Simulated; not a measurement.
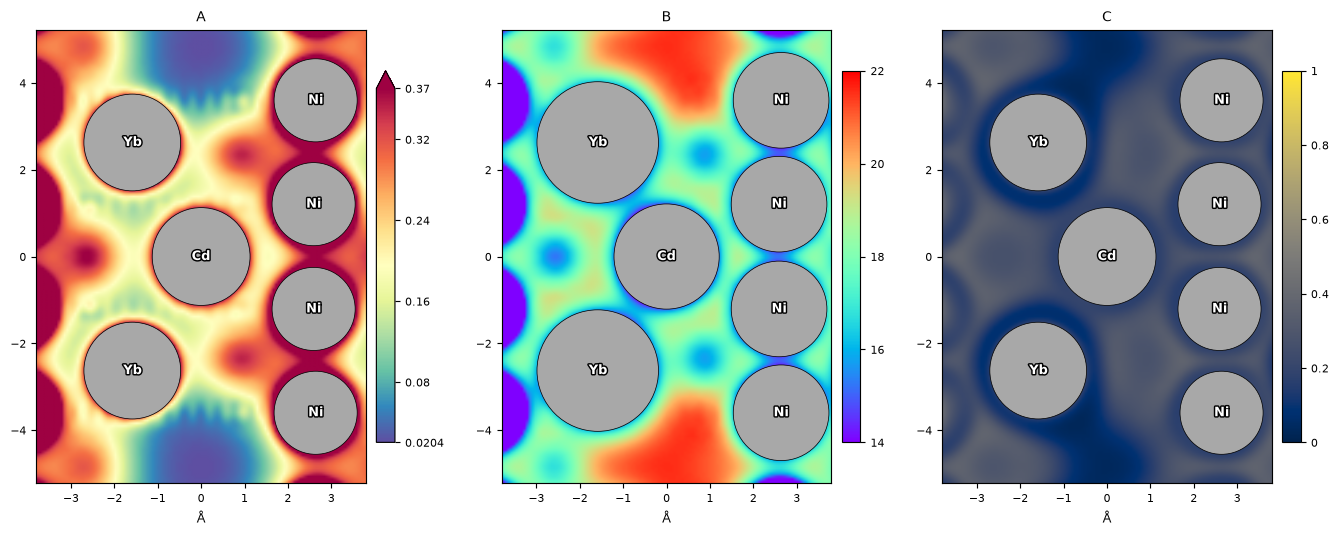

Yb4Cd3Ni16 (cell with a defect): 3 fields on the (11̄0) plane of the calculation cell, with unlabelled colour scales. Grey discs cover the atomic cores.

The SCF solution may not be the lowest one; no Hubbard U on the f states and no spin–orbit coupling; spin-polarised.

Computed with an electronic-structure code, DFT PBEsol, scalar-relativistic, plane waves, PAW.

The panels show electron localisation function, electrostatic potential energy of an electron and valence pseudo-density in some order. Assign them.

Answer. Panel A: valence pseudo-density. Panel B: electrostatic potential energy of an electron (low next to the atoms, rising into the space between them). Panel C: electron localisation function. From the grid: Ni–Ni (2.39 Å): ρ is about 0.39 e/Å³ halfway; the ELF is about 0.25 at the midpoint; no shared electron pair shows on this line. Yb–Cd (3.07 Å): ρ at the midpoint is about 0.15 e/Å³; the ELF is about 0.10 at the midpoint (no localised pair shows between them).

Cost: the PBEsol relaxation behind this (23 atoms in its input) took 29 min of wall time on 8 threads of Arm Neoverse V1, with a peak memory of 9 GiB. The host was shared, so the time is rough. The program was a development build.
